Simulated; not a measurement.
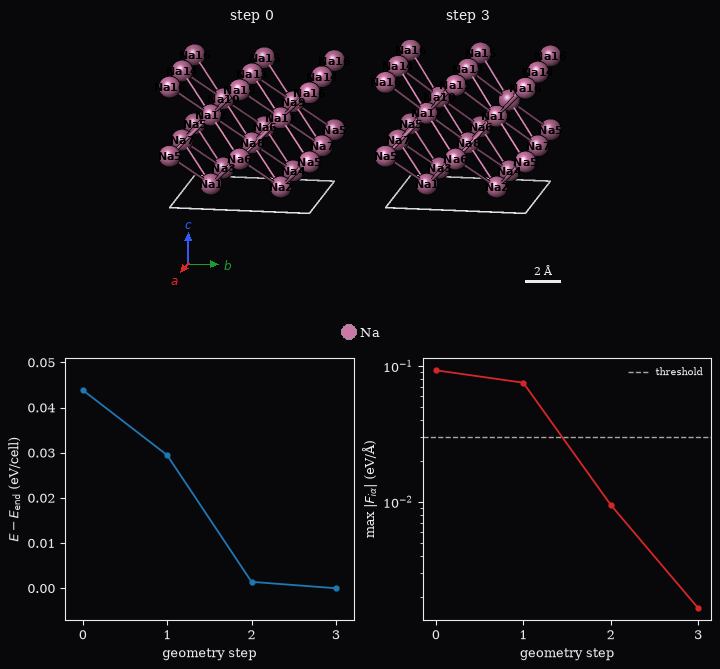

First and last geometry of a constrained relaxation of a slab of composition Na (cut from the Im-3m phase), with the history of the run. Style: ball-and-stick. Shown: the cell of the calculation, outlined in the plane, without the vacuum (origin shifted), slightly off an axis.

Case: clean slab, lower planes held. The slab is the (1 0 0) face of Na. 8 atoms are held fixed.

Theory: DFT PBE+D3(BJ), scalar-relativistic, plane waves, PAW.

Input
```yaml
crystal:
  lattice:
    - [8.155897354, 0.0, 0.0]
    - [0.0, 8.155897354, 0.0]
    - [0.0, 0.0, 22.1169230155]
  atoms:
    - { symbol: Na, position: [0.25, 0.75, 0.3617139687] }
    - { symbol: Na, position: [0.25, 0.25, 0.3617139687] }
    - { symbol: Na, position: [0.75, 0.75, 0.3617139687] }
    - { symbol: Na, position: [0.75, 0.25, 0.3617139687] }
    - { symbol: Na, position: [0.5, 0.5, 0.4539046562] }
    - { symbol: Na, position: [0.5, 0.0, 0.4539046562] }
    - { symbol: Na, position: [0.0, 0.5, 0.4539046562] }
    - { symbol: Na, position: [0.0, 0.0, 0.4539046562] }
    - { symbol: Na, position: [0.75, 0.25, 0.5460953438] }
    - { symbol: Na, position: [0.75, 0.75, 0.5460953438] }
    - { symbol: Na, position: [0.25, 0.25, 0.5460953438] }
    - { symbol: Na, position: [0.25, 0.75, 0.5460953438] }
    - { symbol: Na, position: [0.0, 0.0, 0.6382860313] }
    - { symbol: Na, position: [0.0, 0.5, 0.6382860313] }
    - { symbol: Na, position: [0.5, 0.0, 0.6382860313] }
    - { symbol: Na, position: [0.5, 0.5, 0.6382860313] }
basis:
  ecutwfc: 420
kpoints:
  mp_grid: { grid: [3, 3, 1] }
hamiltonian:
  xc: pbe
  dispersion: d3bj
scf:
  occupations: { method: gaussian, width: 0.1 }
output:
  forces: true
  eigenvalues: true
  write_density: true
  write_potential: true
  elf: true
  volumetric_format: npy
relax:
  adjacent_minimum: "off"
  f_tol: 0.03
  max_steps: 70
  constraints: [{ sites: [0, 1, 2, 3, 4, 5, 6, 7] }]
efield:
  axis: 3
  dipole_correction: true
  ramp_width: 0.04
```

Run as
```bash
dft run input.yaml --threads 4 --pin off --max-ram 12288MiB --backend cpu --events-out ev --progress --plain --runs-dir out
```

> What do the curves and the structures tell?

It converged. Over 3 geometry steps the energy falls by 43.9 meV per cell of the calculation. Largest force component left free by the constraints: 0.093 eV/Å at the start, 0.0017 eV/Å at the end. The largest moves, 0.28 Å, are those of Na13, Na14, Na15 and Na16. Na13 goes along the normal (+c). The cell stays as it was. Some distances before and after: Na10–Na13 3.532 → 3.636 Å, Na5–Na10 3.532 → 3.591 Å. Among the angles between lasting bonds that change: Na9–Na16–Na12 109.5° → 104.9°, Na9–Na16–Na10 70.5° → 68.2°. Cost: 24 s on 4 threads of AMD EPYC 9R14 (Zen 4), on a shared host, peak memory 2 GiB.
